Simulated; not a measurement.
# Bi2Pb2Se5: a trial structure relaxed

Where does Bi2Pb2Se5 go from the start given, structure listed in a database for this formula (P-3m1, No. 164)?

Method: DFT PBEsol, scalar-relativistic, plane waves, PAW.

## (1) Starting point

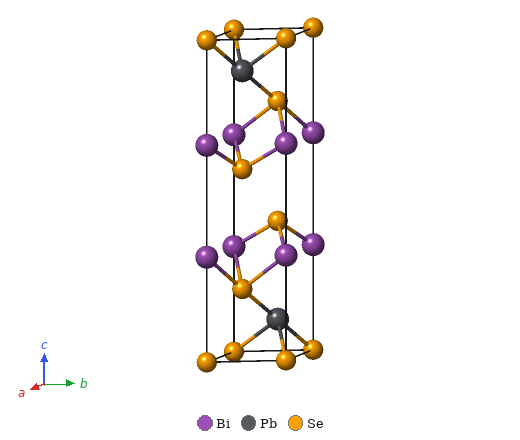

The starting structure, seen slightly off an axis (bismuth purple, lead dark grey, selenium orange). Atoms on the faces are drawn again on the opposite ones.

As a file:

```
CELL_PARAMETERS angstrom
4.24691 0.00000 0.00000
-2.12346 3.67793 0.00000
0.00000 0.00000 17.15173
ATOMIC_POSITIONS crystal
Bi 0.00000 0.00000 0.67367
Bi 0.00000 0.00000 0.32633
Pb 0.33333 0.66667 0.10817
Pb 0.66667 0.33333 0.89183
Se 0.66667 0.33333 0.58669
Se 0.33333 0.66667 0.78534
Se 0.66667 0.33333 0.21466
Se 0.00000 0.00000 0.00000
Se 0.33333 0.66667 0.41331
```

## (2) Probe: one point at the start

Input file input.yaml:

```yaml
crystal:
  lattice:
    - [4.24691152, 0.0, 0.0]
    - [-2.12345576, 3.6779332639, 0.0]
    - [0.0, 0.0, 17.15173015]
  atoms:
    - { symbol: Bi, position: [0.0, 0.0, 0.67366503] }
    - { symbol: Bi, position: [0.0, 0.0, 0.32633497] }
    - { symbol: Pb, position: [0.33333333, 0.66666667, 0.10817286] }
    - { symbol: Pb, position: [0.66666667, 0.33333333, 0.89182714] }
    - { symbol: Se, position: [0.66666667, 0.33333333, 0.58669192] }
    - { symbol: Se, position: [0.33333333, 0.66666667, 0.78533586] }
    - { symbol: Se, position: [0.66666667, 0.33333333, 0.21466414] }
    - { symbol: Se, position: [0.0, 0.0, 0.0] }
    - { symbol: Se, position: [0.33333333, 0.66666667, 0.41330808] }
basis:
  ecutwfc: 420
kpoints:
  mp_grid: { grid: [6, 6, 1] }
hamiltonian:
  xc: pbesol
scf:
  occupations: { method: gaussian, width: 0.1 }
  lower_state_search: "off"
output:
  forces: true
  stress: true
  eigenvalues: true
```

Launch:

```
$ dft run input.yaml --threads 1 --pin off --max-ram 2560MiB --backend cpu --events-out ev --progress --plain --runs-dir out
```

What it wrote, shortened:

```text
Warning: RAYON_NUM_THREADS=1 ignored (pool sized by the plan → 1); use --threads N
[...]
Pseudopotentials: kind: paw
Pseudopotential: Bi, paw, valence charge 15, recommended cutoff 420 eV (normal), Bi.paw
Pseudopotential: Pb, paw, valence charge 14, recommended cutoff 420 eV (normal), Pb.paw
Pseudopotential: Se, paw, valence charge 16, recommended cutoff 420 eV (normal), Se.paw
Functional definition: PBEsol
[...]
Crystal: 9 atoms, lattice volume = 267.908 Å³
Basis set: ecut = 420 eV, 5259 PW (Γ), exchange–correlation on 60×60×240 points (8 copies of the dense FFT grid, shifted against one another)
Bands: 83, of which v1, the nominal top of the filled ones, is band 69 counted from 1 (68 counted from 0)
[...]
Entropy (-TS):   -0.000001 eV (-0.000 meV/atom)
Fermi energy:    8.247815 eV
[...]
--- Forces (eV/Å), atoms counted from 1 ---
  atom   1  Bi     0.00000000    -0.00000000     0.07344114
  atom   2  Bi     0.00000000     0.00000000    -0.07344114
  atom   3  Pb    -0.00000000     0.00000000    -0.00885336
  atom   4  Pb     0.00000000    -0.00000000     0.00885336
  atom   5  Se     0.00000000     0.00000000     0.02212107
  atom   6  Se     0.00000000     0.00000000     0.01730498
  atom   7  Se     0.00000000    -0.00000000    -0.01730498
  atom   8  Se     0.00000000    -0.00000000     0.00000000
[...]
--- Stress (GPa, compression-positive) ---
       -1.655862       0.000000      -0.000000
        0.000000      -1.655862       0.000000
       -0.000000       0.000000      -1.645732
  P = ⅓ Tr σ = -1.6525 GPa (-16.525 kbar)
--- Band table (eV; the first three rows and the last of 7) ---
[...]
```

It took 8.2 s on 1 thread of Arm Neoverse V2, shared host; peak memory 0.55 GiB.

Read-out: pressure -1.7 GPa, largest force 0.07 eV/Å, gap on this mesh 0.56 eV. By this gap the next run takes a mesh of 12×12×2 and a smearing of 0.02 eV.

(Part 1 of 3 ends here.)
